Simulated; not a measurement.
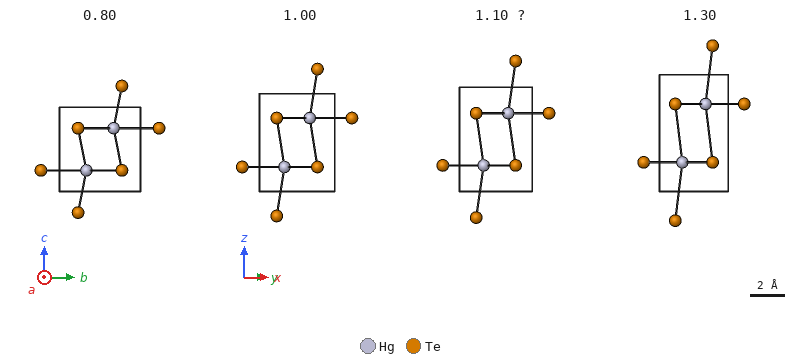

A crystal of HgTe (Cmcm): the ratio of the cell's length along z to its lengths across, counted as 1 for the reference, is changed at fixed volume (a c/a path), with the atoms kept at their fractional coordinates. x, y and z are the Cartesian axes of the input. The picture is a ball-and-stick view of the cell of the calculation, seen along the a axis.

Theory: DFT PBE, scalar-relativistic, plane waves, PAW. Settings: plane-wave cutoff 420 eV; k-point mesh 12 × 12 × 10; occupations gaussian; smearing width 0.15 eV; no spin polarisation. Energies (free energies at the smearing named) are counted from the relaxed crystal.

```json
{"axial ratio over its reference value": "0.80", "ΔE (meV/atom)": "191.1"}
{"axial ratio over its reference value": "0.85", "ΔE (meV/atom)": "94.9"}
{"axial ratio over its reference value": "0.92", "ΔE (meV/atom)": "23.0"}
{"axial ratio over its reference value": "0.96", "ΔE (meV/atom)": "5.5"}
{"axial ratio over its reference value": "1.00", "ΔE (meV/atom)": "0.0"}
{"axial ratio over its reference value": "1.05", "ΔE (meV/atom)": "5.5"}
{"axial ratio over its reference value": "1.10", "ΔE (meV/atom)": "?"}
{"axial ratio over its reference value": "1.20", "ΔE (meV/atom)": "75.3"}
{"axial ratio over its reference value": "1.30", "ΔE (meV/atom)": "148.5"}
```

Question: Fill in the missing row.

Answer: A straight line between the two neighbours gives 28.8 meV/atom. A cubic through the four nearest rows (1.00, 1.05, 1.20, 1.30) gives, with Lagrange weights, (−0.3333)(0.0) + (1.0667)(5.5) + (0.3333)(75.3) + (−0.0667)(148.5) = 21.1 meV/atom. The calculation gives 21.6 meV/atom, so the cubic is 0.5 meV/atom too low and the straight line 7.2 meV/atom too high, as the curve bends upwards here.

The whole profile:

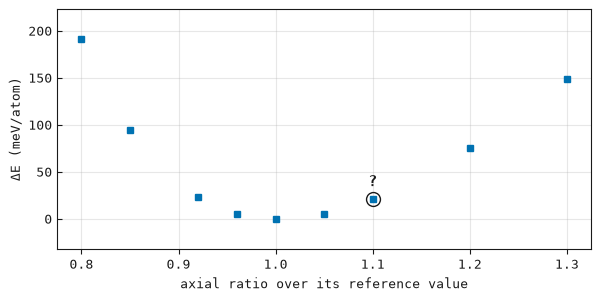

Run times: 9 of the runs behind this (PBE single point; inputs of 4 atoms) needed 19 to 32 s of wall time each (median 22 s), on one thread of AMD EPYC 9R45 (Zen 5). Launch command: `dft run input.yaml --threads 1 --pin off --max-ram 2560MiB --backend cpu --events-out ev --progress --plain --runs-dir out`. The hosts were shared with other jobs. The program was a development build.
